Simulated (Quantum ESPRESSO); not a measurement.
## Run report: CuO, band-structure run (part 3 of 3)

CuO (Cc, 4 atoms in the cell); Kohn-Sham DFT of a periodic cell, r2SCAN, SG15 PBE 1.2, no spin polarisation (Quantum ESPRESSO 7.5); cutoff 1197.3 eV, 6×6×3 k-mesh, fermi-dirac of 0.05 eV. The structure derives from an entry of the Crystallography Open Database.

Geometry of the input (Å; fractional positions):
```
2.3447  -1.7134  0.0000
2.3447  1.7134  0.0000
-0.8606  0.0000  5.0594
Cu 0.4968  0.0032  0.5000
Cu 0.0032  0.4968  0.0000
O  0.4056  0.5714  0.7537
O  0.5714  0.4056  0.2537
```

**The program's output, continued**
```
  -103.8938-103.8935 -60.3400 -60.3307 -60.2954 -60.2924 -59.8456 -59.8384
    -8.1233  -7.6288   5.3100   5.9635   6.5199   6.7750   7.3600   8.3228
     9.4519   9.7492   9.8312   9.9701  10.0891  10.1740  10.4294  10.6911
    12.0828  12.8284  17.5754  19.1355  22.1596  22.9836  24.4767  27.5791
    29.4793  30.1611

          k = 0.4514-0.2059 0.0768 (  3832 PWs)   bands (ev):

  -103.8937-103.8933 -60.3398 -60.3335 -60.2970 -60.2908 -59.8452 -59.8402
    -8.2239  -7.4234   5.1156   5.9129   6.6865   6.8819   7.5388   8.2515
     9.4307   9.5877   9.8302   9.8882  10.0015  10.3835  10.5016  10.9232
    12.0158  12.7039  17.2496  19.4166  21.9864  22.4183  25.6571  27.2226
    28.9553  30.1895

          k = 0.4514-0.2059 0.3557 (  3822 PWs)   bands (ev):

  -103.8936-103.8935 -60.3400 -60.3334 -60.2951 -60.2926 -59.8452 -59.8402
    -7.9986  -7.6829   5.3135   5.8949   6.6294   7.0039   7.6609   8.2343
     9.4665   9.5565   9.7203   9.8881  10.1535  10.2733  10.6515  10.7453
    11.6261  12.3886  18.0120  18.6149  22.3774  23.9956  25.2403  27.3921
    28.0950  30.0441

          k = 0.4514-0.2059-0.2021 (  3822 PWs)   bands (ev):

  -103.8937-103.8934 -60.3398 -60.3336 -60.2958 -60.2919 -59.8451 -59.8403
    -8.0912  -7.5835   5.4622   5.9423   6.5906   6.9380   7.5349   8.1183
     9.3818   9.6410   9.6858   9.9484  10.1810  10.2743  10.5067  10.7237
    11.6582  12.6411  17.6634  19.1957  22.5932  23.6779  24.0957  27.6311
    28.8683  30.2811

          k = 0.6019 0.0000 0.1024 (  3824 PWs)   bands (ev):

  -103.8934-103.8930 -60.3412 -60.3381 -60.2969 -60.2905 -59.8456 -59.8435
    -7.9605  -7.3696   5.5654   5.6172   6.6664   6.8036   6.9749   8.3425
     9.3866   9.6719   9.8490   9.8944  10.2029  10.2059  10.4516  10.9682
    11.4941  13.0273  17.0263  19.5627  22.2800  22.7060  24.9570  27.4608
    27.7091  28.3799

          k = 0.6019 0.0000 0.3813 (  3840 PWs)   bands (ev):

  -103.8933-103.8932 -60.3410 -60.3383 -60.2949 -60.2924 -59.8455 -59.8436
    -7.7688  -7.5801   5.5284   5.6369   6.6461   6.7135   7.4691   8.2456
     9.3148   9.7124   9.8199   9.8325  10.2705  10.3324  10.5337  10.6663
    11.9811  12.0164  17.6546  18.6551  22.4033  24.4085  25.8735  26.8306
    26.8896  28.9964

          k = 0.6019 0.0000-0.1765 (  3830 PWs)   bands (ev):

  -103.8934-103.8931 -60.3398 -60.3395 -60.2956 -60.2918 -59.8446 -59.8444
    -7.8728  -7.4718   5.6172   5.8642   6.5328   7.1462   7.2486   7.4067
     9.5523   9.5753   9.7599  10.0105  10.2046  10.4243  10.6493  10.7947
    11.2810  12.5831  17.8128  19.2612  22.0872  22.8961  25.1086  27.2364
    28.5801  29.4299

          k =-0.1505-1.0295-0.0256 (  3835 PWs)   bands (ev):

  -103.8932-103.8929 -60.3436 -60.3390 -60.2960 -60.2911 -59.8473 -59.8440
    -7.7575  -7.3148   5.1010   5.8973   6.3335   6.7280   7.2655   7.8826
     9.5158   9.7283   9.8722   9.9047  10.1144  10.1731  10.7309  10.8488
    11.2971  13.2129  17.4092  19.6326  21.8205  22.4142  24.3318  26.1965
    27.0490  29.4205

          k =-0.1505-1.0295 0.2533 (  3830 PWs)   bands (ev):

  -103.8931-103.8930 -60.3433 -60.3393 -60.2946 -60.2925 -59.8471 -59.8442
    -7.6292  -7.4543   5.4131   5.8219   6.3343   6.6760   6.9550   7.9135
     9.4344   9.7629   9.8671   9.9038  10.1523  10.3736  10.7191  10.9320
    11.7136  12.3368  17.8398  19.0213  22.2558  22.5702  24.9913  26.4687
    27.6743  28.5700

          k =-0.1505-1.0295-0.3045 (  3827 PWs)   bands (ev):

  -103.8931-103.8929 -60.3429 -60.3397 -60.2950 -60.2921 -59.8469 -59.8444
    -7.6809  -7.4015   5.3481   6.1628   6.3010   6.6635   7.1504   7.3305
     9.5587   9.7167   9.8572   9.9175  10.2041  10.3077  10.7065  10.9748
    11.3596  12.7343  18.0605  19.2554  21.5400  22.3845  25.0837  26.6451
    27.3704  29.2793

          k =-0.0000-0.8236-0.0000 (  3802 PWs)   bands (ev):

  -103.8932-103.8931 -60.3414 -60.3384 -60.2947 -60.2926 -59.8459 -59.8440
    -7.8395  -7.3137   5.5643   5.7471   6.0018   6.5862   7.0692   7.8099
     9.6750   9.7669   9.8631   9.9838  10.1703  10.3957  10.5897  10.8471
    11.0972  13.1080  18.6381  19.5251  21.4004  22.8447  23.0929  26.5306
    26.7643  29.7595

          k =-0.0000-0.8236 0.2789 (  3824 PWs)   bands (ev):

  -103.8932-103.8932 -60.3407 -60.3392 -60.2941 -60.2931 -59.8454 -59.8445
    -7.7152  -7.4528   5.8028   5.8853   6.0591   6.4667   6.9941   7.4940
     9.6726   9.7724   9.8374   9.9175  10.2805  10.3818  10.6583  10.8140
    11.5026  12.4965  18.7586  19.1570  21.9244  22.6255  24.1478  26.5504
    27.5651  28.4558

          k =-0.0000-0.8236-0.2789 (  3824 PWs)   bands (ev):

  -103.8932-103.8932 -60.3407 -60.3392 -60.2941 -60.2931 -59.8454 -59.8445
    -7.7152  -7.4528   5.8028   5.8853   6.0591   6.4667   6.9941   7.4940
     9.6726   9.7724   9.8374   9.9175  10.2805  10.3818  10.6583  10.8140
    11.5026  12.4965  18.7586  19.1570  21.9244  22.6255  24.1478  26.5504
    27.5651  28.4558

          k = 0.1505-0.6177 0.0256 (  3816 PWs)   bands (ev):

  -103.8936-103.8934 -60.3401 -60.3337 -60.2947 -60.2930 -59.8456 -59.8407
    -8.1096  -7.3690   5.2505   5.6280   6.3935   6.7884   7.1287   8.1426
     9.5548   9.7293   9.8727   9.9592  10.1805  10.4271  10.5595  10.7298
    11.6258  12.9739  18.2641  18.9770  21.9291  22.9209  24.2546  26.2958
    27.2925  29.7077

          k = 0.1505-0.6177 0.3045 (  3825 PWs)   bands (ev):

  -103.8935-103.8935 -60.3400 -60.3339 -60.2942 -60.2934 -59.8455 -59.8408
    -7.9479  -7.5569   5.3293   5.7754   6.2650   6.7727   7.6063   7.8299
     9.4281   9.7475   9.8840   9.9469  10.1506  10.4158  10.6230  10.8190
    11.4670  12.5418  18.6295  18.8166  22.0675  22.6175  25.3258  27.0801
    27.6713  28.7282

          k = 0.1505-0.6177-0.2533 (  3821 PWs)   bands (ev):

  -103.8936-103.8934 -60.3402 -60.3338 -60.2944 -60.2931 -59.8456 -59.8407
    -7.9405  -7.5666   5.4778   5.9699   6.2932   6.6477   7.1277   7.8370
     9.6597   9.7069   9.8123   9.9267  10.2011  10.3639  10.4686  10.6852
    12.1152  12.3731  18.3121  19.2344  22.3080  22.7503  24.3729  27.0018
    27.9435  28.4295

          k =-0.4514 0.6177-0.0768 (  3814 PWs)   bands (ev):

  -103.8936-103.8934 -60.3430 -60.3308 -60.2946 -60.2930 -59.8479 -59.8384
    -8.0953  -7.3708   4.9919   5.2575   6.4508   6.9368   7.6919   7.8634
     9.5569   9.6958   9.8739   9.8952  10.1394  10.6136  10.7432  10.8299
    12.2714  12.6039  17.8364  19.2799  19.9261  24.2691  24.4359  25.9045
    28.8558  30.0362

          k =-0.4514 0.6177 0.2021 (  3829 PWs)   bands (ev):

  -103.8936-103.8934 -60.3432 -60.3308 -60.2946 -60.2930 -59.8479 -59.8383
    -7.9521  -7.5386   4.8936   5.8343   6.2321   6.6866   7.7029   8.5257
     9.3321   9.6936   9.8357   9.9271  10.0275  10.1522  10.5387  10.6319
    12.2102  12.9712  17.9130  19.6371  20.4581  22.3582  25.6019  27.2113
    28.6989  30.0205

          k =-0.3009 0.8236-0.0512 (  3818 PWs)   bands (ev):

  -103.8934-103.8933 -60.3430 -60.3337 -60.2953 -60.2922 -59.8476 -59.8403
    -7.9876  -7.3518   5.1282   5.4723   6.6239   6.8202   7.2431   7.8264
     9.5921   9.7452   9.8324   9.8625  10.1772  10.4488  10.5542  11.0117
    11.7366  12.8551  18.2380  19.3715  20.3992  23.4333  24.9780  25.3951
    27.8551  29.8688

          k =-0.3009 0.8236 0.2277 (  3820 PWs)   bands (ev):

  -103.8934-103.8933 -60.3432 -60.3336 -60.2943 -60.2931 -59.8476 -59.8403
    -7.8333  -7.5269   5.1269   5.9215   6.3645   6.5246   7.3945   8.1222
     9.5644   9.6821   9.8382   9.9346  10.0217  10.2310  10.5773  10.7862
    12.2101  12.3702  18.2261  19.3918  21.3707  22.5327  25.2799  26.8458
    27.9474  28.7649

          k =-0.3009 0.8236-0.3301 (  3823 PWs)   bands (ev):

  -103.8935-103.8932 -60.3430 -60.3338 -60.2949 -60.2925 -59.8475 -59.8404
    -7.8778  -7.4795   5.1283   5.9589   6.2424   6.5897   7.5974   7.9878
     9.4923   9.7213   9.8037   9.9549   9.9905  10.2162  10.5529  10.7871
    11.8089  12.8532  18.2547  19.4360  21.0476  22.5888  25.1824  27.2719
    27.4218  29.8019

          k =-0.1505 1.0295-0.0256 (  3835 PWs)   bands (ev):

  -103.8932-103.8929 -60.3436 -60.3390 -60.2960 -60.2911 -59.8473 -59.8440
    -7.7575  -7.3148   5.1010   5.8973   6.3335   6.7280   7.2655   7.8826
     9.5158   9.7283   9.8722   9.9047  10.1144  10.1731  10.7309  10.8488
    11.2971  13.2129  17.4092  19.6326  21.8205  22.4142  24.3318  26.1965
    27.0490  29.4205

          k =-0.1505 1.0295 0.2533 (  3830 PWs)   bands (ev):

  -103.8931-103.8930 -60.3433 -60.3393 -60.2946 -60.2925 -59.8471 -59.8442
    -7.6292  -7.4543   5.4131   5.8219   6.3343   6.6760   6.9550   7.9135
     9.4344   9.7629   9.8671   9.9038  10.1523  10.3736  10.7191  10.9320
    11.7136  12.3368  17.8398  19.0213  22.2558  22.5702  24.9913  26.4687
    27.6743  28.5700

          k =-0.1505 1.0295-0.3045 (  3827 PWs)   bands (ev):

  -103.8931-103.8929 -60.3429 -60.3397 -60.2950 -60.2921 -59.8469 -59.8444
    -7.6809  -7.4015   5.3481   6.1628   6.3010   6.6635   7.1504   7.3305
     9.5587   9.7167   9.8572   9.9175  10.2041  10.3077  10.7065  10.9748
    11.3596  12.7343  18.0605  19.2554  21.5400  22.3845  25.0837  26.6451
    27.3704  29.2793

          k =-0.9028 0.0000-0.1536 (  3850 PWs)   bands (ev):

  -103.8931-103.8927 -60.3447 -60.3408 -60.2962 -60.2907 -59.8478 -59.8451
    -7.6340  -7.2969   4.7926   6.1159   6.2531   6.6964   7.5216   8.3294
     9.0704   9.6003   9.8710   9.8827  10.0493  10.0873  10.5344  11.0039
    11.6161  13.4040  16.2670  20.0639  21.5940  23.1688  24.3448  25.7760
    27.3707  28.1303

          k =-0.9028 0.0000 0.1254 (  3830 PWs)   bands (ev):

  -103.8930-103.8928 -60.3437 -60.3418 -60.2948 -60.2921 -59.8471 -59.8458
    -7.5535  -7.3851   5.2148   5.9781   6.5141   6.6170   7.0057   7.5753
     9.3044   9.7514   9.8874   9.9116  10.3519  10.3988  10.9026  10.9454
    11.5078  12.5383  17.2209  19.1673  21.4983  22.6726  25.7105  26.0156
    28.6529  29.0060

     the Fermi energy is    12.3245 ev

!    total energy              =    -794.28554184 Ry
     estimated scf accuracy    <          2.4E-10 Ry
     smearing contrib. (-TS)   =      -0.00157355 Ry
     internal energy E=F+TS    =    -794.28396829 Ry

     The total energy is F=E-TS. E is the sum of the following terms:
     one-electron contribution =    -476.42628815 Ry
     hartree contribution      =     262.74817290 Ry
     xc contribution           =     -83.98746573 Ry
     ewald contribution        =    -496.61838731 Ry

     convergence has been achieved in  17 iterations

     Forces acting on atoms (cartesian axes, Ry/au):

     atom    1 type  1   force =    -0.02503069   -0.01372028    0.00881078
     atom    2 type  1   force =    -0.02503118    0.01372025    0.00881460
     atom    3 type  2   force =     0.02503080   -0.01146940   -0.00881168
     atom    4 type  2   force =     0.02503108    0.01146943   -0.00881370

     Total force =     0.058791     Total SCF correction =     0.000041

     Computing stress (Cartesian axis) and pressure

          total   stress  (Ry/bohr**3)                   (kbar)     P=       -8.29
  -0.00008825  -0.00000001  -0.00007679          -12.98       -0.00      -11.30
  -0.00000001   0.00001944  -0.00000001           -0.00        2.86       -0.00
  -0.00007679  -0.00000001  -0.00010034          -11.30       -0.00      -14.76

=------------------------------------------------------------------------------=
   JOB DONE.
=------------------------------------------------------------------------------=
```

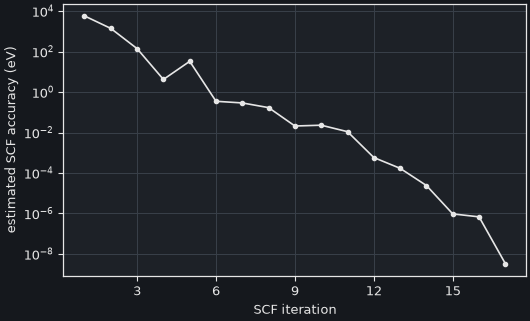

**Figure 1.** Convergence of the self-consistent field: estimated SCF accuracy against the iteration. The field takes 17 iterations in all.

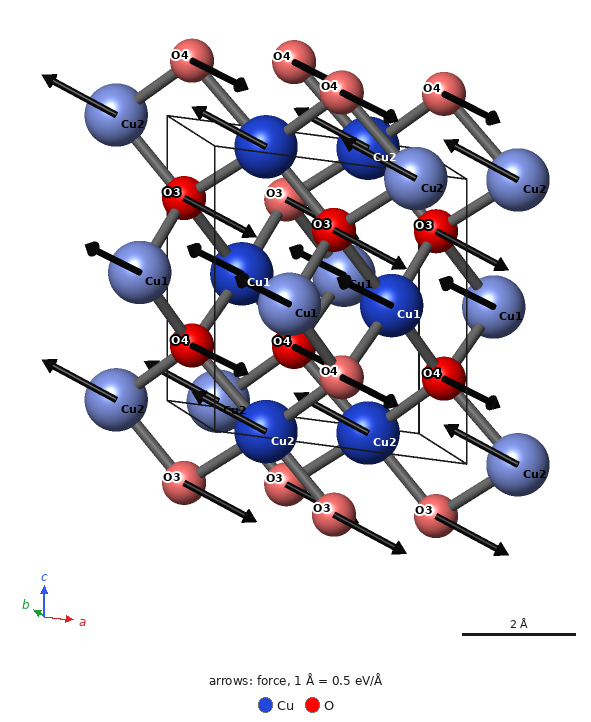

**Figure 2.** Forces on the atoms as black arrows (ball-and-stick view of the cell 2 times as large as that of the calculation, set on its symmetry axes, seen slightly off an axis; neighbours outside the cell are drawn fainter; atoms are numbered from 1 in the order of the input). The largest act on Cu1, Cu2 (0.77 eV/Å); O3, O4 (0.74 eV/Å). The geometry is not a stationary point of this energy.

Time and hardware: the r2SCAN band structure behind this (4 atoms in its input) needed 4 min of wall time on 4 MPI ranks of Arm Neoverse V1. The host was shared with other jobs.
